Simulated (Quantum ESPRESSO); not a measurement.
# Geometry relaxation of H

H (2 atoms in the cell), computed with Kohn-Sham DFT of a periodic cell, PBEsol with D3(BJ), JTH 2.0 PBE, no spin polarisation (Quantum ESPRESSO 7.5).

The structure derives from a Materials Project entry.

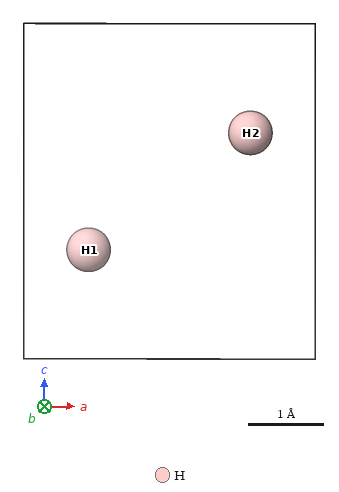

**Figure 1.** The structure as given in the input (ball-and-stick view of the cell of the calculation, set on other vectors, along the b axis; atoms are numbered from 1 in the order of the input). An atom can appear more than once, as a periodic image.

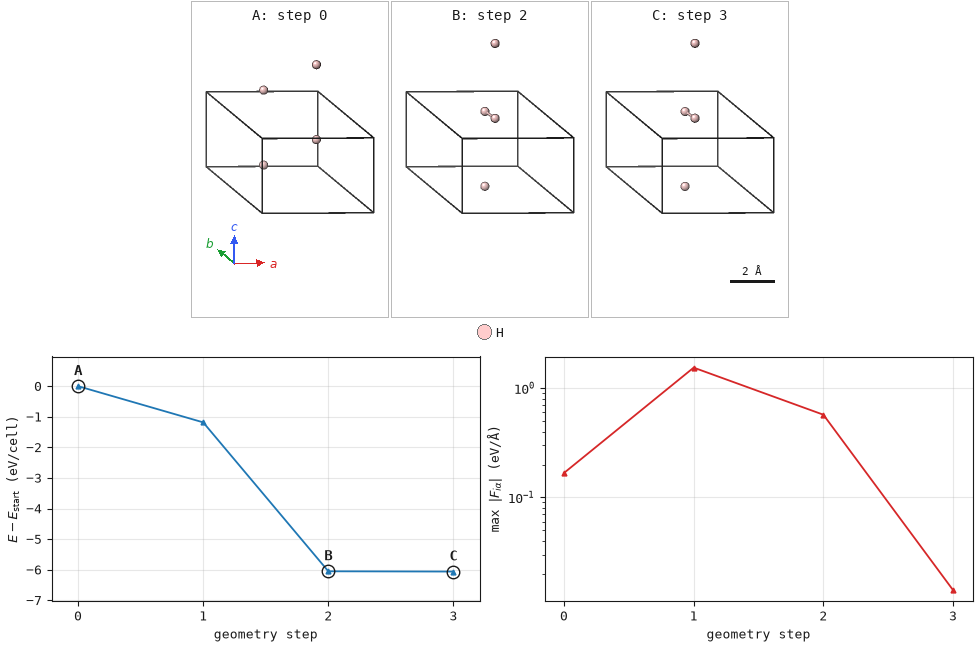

**Figure 2.** Frames of the relaxation (ball-and-stick view of the cell of the calculation, repeated 1 × 1 × 2, seen at an oblique angle) above the curves, on which the letters mark them (steps are counted from 0).

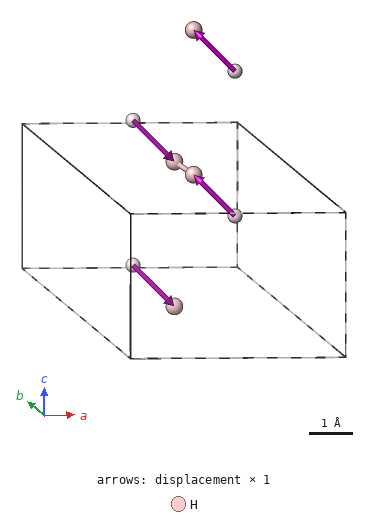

**Figure 3.** Start (faint) and end (solid) with the displacements as pink arrows, at true length (ball-and-stick view of the cell of the calculation, repeated 1 × 1 × 2, seen at an oblique angle). The largest moves, 1.39 Å, are those of H1 and H2. The lattice vectors keep their values. Among the contacts that change: H1–H2 3.352 → 0.760 Å. New near contacts form: H1–H2 (3.35 → 0.76 Å). The space group stays P-1 (No. 2). Over 3 geometry steps the energy falls by 6.061 eV per cell of the calculation. The largest force component goes from 0.17 to 0.014 eV/Å. (Atoms are counted from 1 in the order of the input.)

The input and output of the run follow.

Input file
```python
import numpy as np
from ase.calculators.espresso import Espresso, EspressoProfile
from ase.io import read

atoms = read('POSCAR')

input_data = {
    'control': {'calculation': 'scf', 'prefix': 'pwscf', 'outdir': './tmp', 'tprnfor': True, 'tstress': True, 'disk_io': 'low'},
    'system': {'ecutwfc': 36.0, 'ecutrho': 216.0, 'nbnd': 6, 'input_dft': 'pbesol', 'occupations': 'smearing', 'smearing': 'gaussian', 'degauss': 0.00734986, 'vdw_corr': 'grimme-d3', 'dftd3_version': 4},
    'electrons': {'conv_thr': 4e-10, 'electron_maxstep': 120, 'mixing_beta': 0.5, 'mixing_mode': 'local-TF'},
}
pseudopotentials = {'H': 'H.GGA_PBE-JTH.UPF'}
profile = EspressoProfile(command='pw.x', pseudo_dir='pseudo')
dft = Espresso(profile=profile, input_data=input_data, pseudopotentials=pseudopotentials, kpts=(6, 6, 7), koffset=(0, 0, 0))
atoms.calc = dft

from ase.optimize import BFGSLineSearch
done = BFGSLineSearch(atoms, trajectory='opt.traj').run(fmax=0.02, steps=30)
print('converged', done)
print(f'energy {atoms.get_potential_energy():.8f} eV')
print('forces (eV/A)')
print(np.round(atoms.get_forces(), 6))
print('stress (eV/A^3, Voigt)')
print(np.round(atoms.get_stress(), 8))
print(f'Fermi level {dft.get_fermi_level():.4f} eV')
```

File POSCAR
```
H
1.0
    5.1034466300      0.0204763000      0.0004930700
   -2.5339903200      4.4813017600      0.0029227400
    0.0003671200      0.0027247400      3.9047674000
H
2
Direct
    0.3511368500      0.6746286000      0.2224885200
    0.6488631500      0.3253714000      0.7775114800
```

Launch command:
```bash
OMP_NUM_THREADS=1 python run.py
```

What the program printed
```
Step[ FC]          Energy          fmax
BFGSLineSearch:    0[  0]      -25.152417       0.1995
BFGSLineSearch:    1[  7]      -26.335988       1.9614
BFGSLineSearch:    2[ 12]      -31.204632       0.7095
BFGSLineSearch:    3[ 15]      -31.213049       0.0175
converged True
energy -31.21304875 eV
forces (eV/A)
[[ 1.0155e-02 -1.4209e-02 -1.0000e-06]
 [-1.0155e-02  1.4209e-02  1.0000e-06]]
stress (eV/A^3, Voigt)
[ 9.92530e-04  1.03476e-03  9.28260e-04  1.84000e-06 -9.20000e-07
 -1.06510e-04]
Fermi level -1.0232 eV
```

Trajectory as extended XYZ (Å, eV, eV/Å), 4 frames, from step=0 to step=3
```
2
Lattice="5.1034 0.0205 0.0005 -2.5340 4.4813 0.0029 0.0004 0.0027 3.9048" Properties=species:S:1:pos:R:3:forces:R:3 step=0 energy=-25.15242
H     0.0826    3.0310    0.8709    0.1070   0.0177  -0.1675
H     2.4872    1.4735    3.0373   -0.1070  -0.0177   0.1675
2
Lattice="5.1034 0.0205 0.0005 -2.5340 4.4813 0.0029 0.0004 0.0027 3.9048" Properties=species:S:1:pos:R:3:forces:R:3 step=1 energy=-26.33599
H     0.6176    3.1195    0.0335    1.2120  -1.5410  -0.0612
H     1.9522    1.3850    3.8747   -1.2120   1.5410   0.0612
2
Lattice="5.1034 0.0205 0.0005 -2.5340 4.4813 0.0029 0.0004 0.0027 3.9048" Properties=species:S:1:pos:R:3:forces:R:3 step=2 energy=-31.20463
H     1.0530    2.5660    0.0115    0.4200  -0.5716  -0.0173
H     1.5169    1.9385    3.8967   -0.4200   0.5716   0.0173
2
Lattice="5.1034 0.0205 0.0005 -2.5340 4.4813 0.0029 0.0004 0.0027 3.9048" Properties=species:S:1:pos:R:3:forces:R:3 step=3 energy=-31.21305
H     1.0599    2.5571    0.0112    0.0102  -0.0142   0.0000
H     1.5099    1.9474    3.8970   -0.0102   0.0142   0.0000
```

Results in brief

| quantity | value |
| --- | --- |
| outcome | converged |
| space group (tolerance 0.01 Å) | P-1 (2) |
| electrons treated | 2 |
| free energy | −31.2131 eV |
| Fermi energy | −1.023 eV |
| gap on the k-point mesh | 9.22 eV |
| pressure | −0.16 GPa |
| final volume | 89.50 Å³ |
| largest force (length of the vector) at the end | 0.017 eV/Å |
| final cell | a = 5.103 Å, b = 5.148 Å, c = 3.905 Å, α = 89.94°, β = 89.99°, γ = 119.26° |
| hardware | 1 thread of AMD EPYC (Zen 4), 16 GiB of memory available, shared host |
| wall time | 3.5 min |
| peak memory | 0.09 GiB |

Notes

Settings noted for this run: mixing_mode set to local-TF; ecut_scale set to 0.9. Further notes kept with the run: potentials made for another functional; negative rho. Points of doubt noted for this run: potentials made for another functional.
